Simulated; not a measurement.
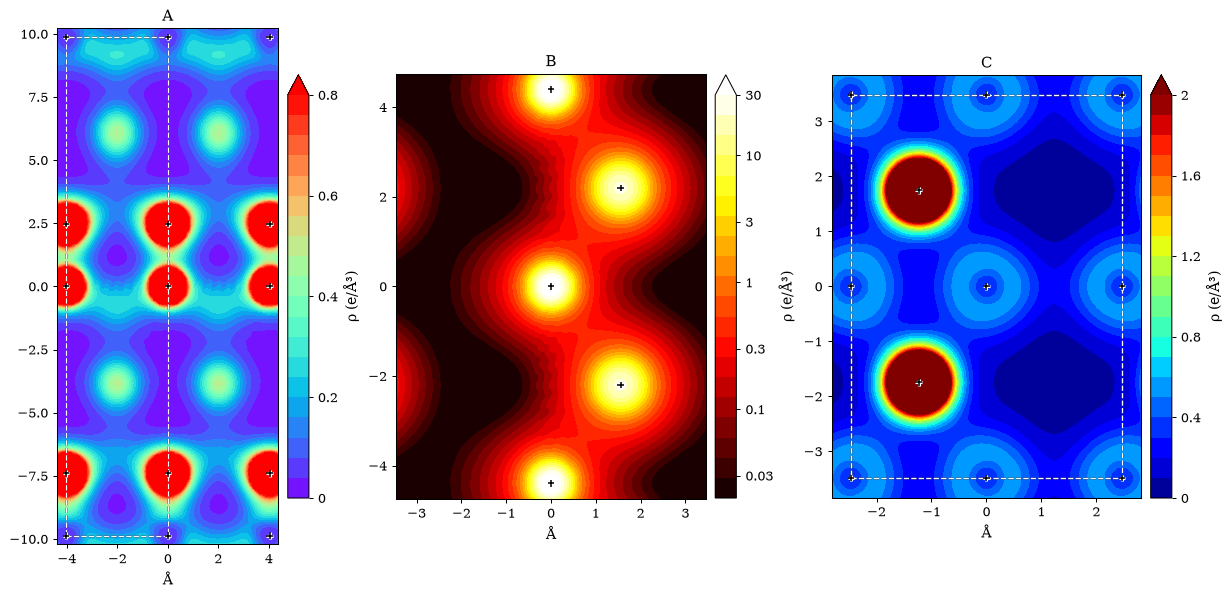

The valence electron density of 3 systems, each on a plane through atoms (crosses mark nuclei in the plane).

All numbers below come from an electronic-structure code, DFT PBE, scalar-relativistic, plane waves, PAW.

System 1: GaSb, the (110) plane of the conventional cell. Space group F-43m.

System 2: B2O, the (110) plane of the conventional cell. Space group Fm-3m; started from the fluorite_225 prototype, which need not be the ambient phase.

System 3: AlGaAs2, the (100) plane of the conventional cell. Space group R3m; a structure from a database of computed crystals, not necessarily the ambient phase; changed on purpose from its base cell (volume × 0.98, shape and atoms relaxed).

### Which map belongs to which system?

Panel A is system 3, AlGaAs2: the plane holds Al, Ga and As. Al–As (2.47 Å): ρ at the midpoint is about 0.48 e/Å³. Panel B is system 1, GaSb: the plane holds Ga and Sb. Ga–Sb (2.69 Å): the density is about 0.4 e/Å³ at the midpoint. Panel C is system 2, B2O: the plane holds B and O. B–O (2.14 Å): ρ is about 0.37 e/Å³ halfway.

Wall-clock times: PBE cell relaxation (2 runs, 2 to 3 atoms), 5.6 to 9.5 s each on 1 to 2 threads; PBE fixed-volume relaxation (4 atoms), 41 s on 2 threads. They ran on AMD EPYC 9R45 (Zen 5) or Intel Xeon 6975P-C (Granite Rapids). Each time covers all that its run computed. The hosts were shared, so the times are rough. The program was a development build.
